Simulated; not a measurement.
Input file:

```
crystal:
  lattice:
    - [-3.9072701075, 3.9072701075, 3.9072701075]
    - [3.9072701075, -3.9072701075, 3.9072701075]
    - [3.9072701075, 3.9072701075, -3.9072701075]
  atoms:
    - { symbol: Sr, position: [0.5, 0.0, 0.5] }
    - { symbol: Sr, position: [0.0, 0.5, 0.5] }
    - { symbol: Sr, position: [0.0, 0.0, 0.0] }
    - { symbol: Sr, position: [0.5, 0.5, 0.0] }
    - { symbol: Ti, position: [0.5, 0.5, 0.5] }
    - { symbol: Ti, position: [0.0, 0.0, 0.5] }
    - { symbol: Ti, position: [0.0, 0.5, 0.0] }
    - { symbol: Ti, position: [0.5, 0.0, 0.0] }
    - { symbol: O, position: [0.25, 0.25, 0.5] }
    - { symbol: O, position: [0.25, 0.0, 0.75] }
    - { symbol: O, position: [0.25, 0.5, 0.25] }
    - { symbol: O, position: [0.75, 0.0, 0.25] }
    - { symbol: O, position: [0.75, 0.75, 0.5] }
    - { symbol: O, position: [0.75, 0.25, 0.0] }
    - { symbol: O, position: [0.25, 0.75, 0.0] }
    - { symbol: O, position: [0.5, 0.25, 0.25] }
    - { symbol: O, position: [0.0, 0.75, 0.25] }
    - { symbol: O, position: [0.0, 0.25, 0.75] }
    - { symbol: O, position: [0.5, 0.75, 0.75] }
total_charge: 2
basis:
  ecutwfc: 500
  xc_grid: 3
kpoints:
  mp_grid: { grid: [2, 2, 2], shift: [0.5, 0.5, 0.5] }
hamiltonian:
  xc: r2scan
scf:
  occupations: { method: gaussian, width: 0.02 }
output:
  forces: true
  stress: false
  eigenvalues: true
  write_density: true
  write_potential: true
  elf: true
  volumetric_format: npy
relax:
  adjacent_minimum: "off"
  f_tol: 0.02
  max_steps: 60
```

Command:

```sh
dft run input.yaml --threads 8 --pin off --max-ram 20480MiB --backend cpu --events-out ev --progress --plain --runs-dir out
```

The fields are those of the relaxed geometry.

Computed without spin polarisation.

These are results of DFT r2SCAN, scalar-relativistic, plane waves, PAW, not measurements.

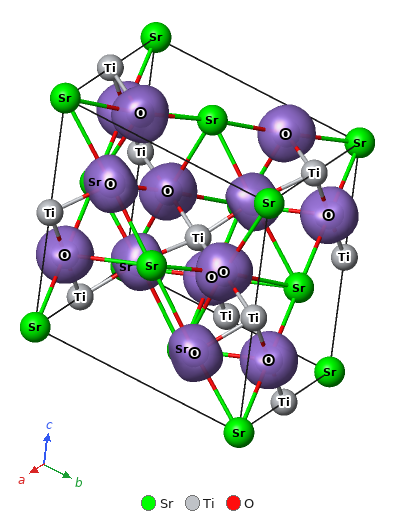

Sr₄Ti₄O₁₁ (cell charge +2, with a compensating background) (cell with a defect). Isosurface of the electron localisation function at 0.75 (purple), seen slightly off an axis. Only the valence region is drawn (cores and ρ < 0.01 e/Å³ removed). Sticks mark near contacts.

In a PAW calculation such maps are meaningful between the atoms, not at the nuclei.

### Identify the bonds, lone pairs and shells in this picture.

At this value the surface marks out eleven regions wrapped around O (the valence shell of each), counted in one cell of 19 atoms. Regions shared between cells count once.

Values along some short contacts:
Ti–O (1.83 Å): the ELF peaks at about 0.80 in the valence shell of O, 0.6 Å from its nucleus, and is about 0.25 at the midpoint: no shared electron pair shows on this line. Sr–O (2.67 Å): the ELF is about 0.05 at the midpoint; a closed-shell, largely ionic contact.

Timing: the r2SCAN relaxation behind this (19 atoms in its input) needed 57 s of wall time on 8 threads of AMD EPYC (Zen 3), with a peak memory of 1.1 GiB. The host was shared, and the program was a development build.
